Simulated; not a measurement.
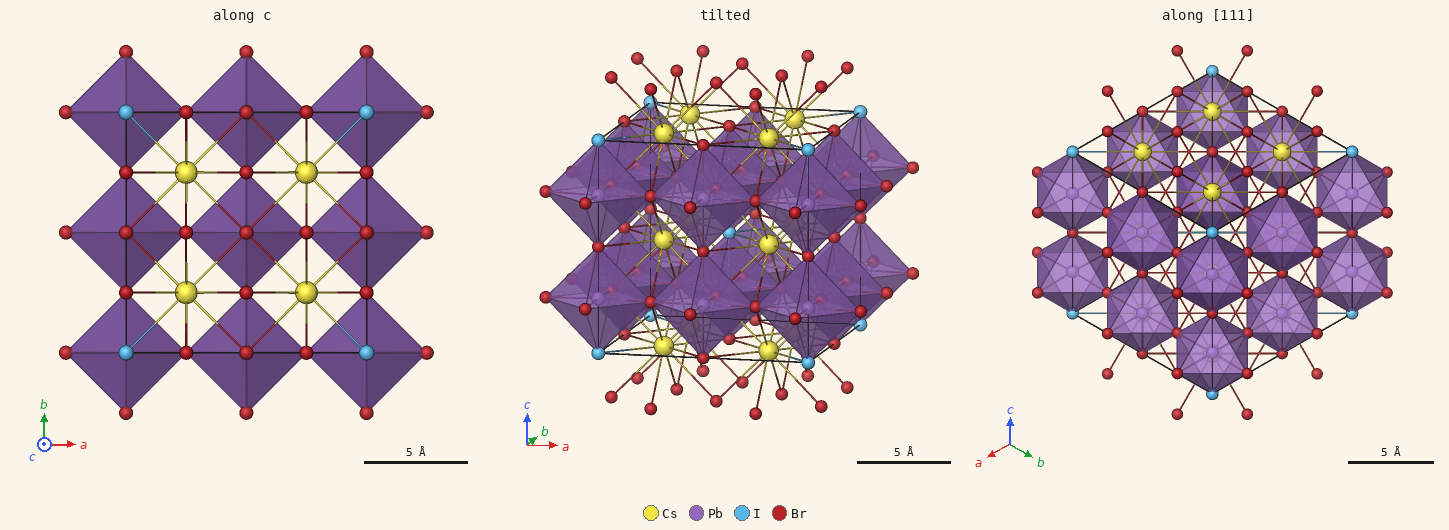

Structure drawing (polyhedral), viewed along the c axis, slightly off an axis and along [111]. Atoms at the boundary of the conventional unit cell (the box) are drawn once for each face, edge or corner they touch. A few atoms beyond the faces are included.

The lattice constants are a = 11.74 Å, b = 11.74 Å, c = 11.74 Å, α = 90.00°, β = 90.00°, γ = 90.00°.

Bond cut-offs: Br–Cs up to 4.73 Å, Br–Pb up to 3.46 Å, Cs–I up to 4.98 Å, I–Pb up to 3.70 Å (cut-off distances).

The composition is Cs$_{4}$Pb$_{4}$IBr$_{11}$.

What lattice type does the structure have?

Answer. Body-centred tetragonal.

How is I coordinated?

Answer. Four Cs and two Pb in a distorted octahedral arrangement (about 4.2 Å to Cs, 3.0 Å to Pb).

What kind of network do the bonds form?

Answer. The bonds build a three-dimensional framework.

The structure comes from a structure as deposited in the Crystallography Open Database, repeated into a supercell with a point defect put in. The atoms were relaxed in a fixed cell with DFT, PBE, plane-wave PAW, scalar-relativistic.

Time and hardware: the run behind this (20 atoms in its input) needed 39 s of wall time on one thread of Intel Xeon 6975P-C (Granite Rapids), with a peak memory of 1.4 GiB. Command: `dft run input.yaml --threads 1 --pin off --max-ram 3072MiB --backend cpu --events-out ev --progress --plain --runs-dir out`. The host was shared, and the program was a development build.
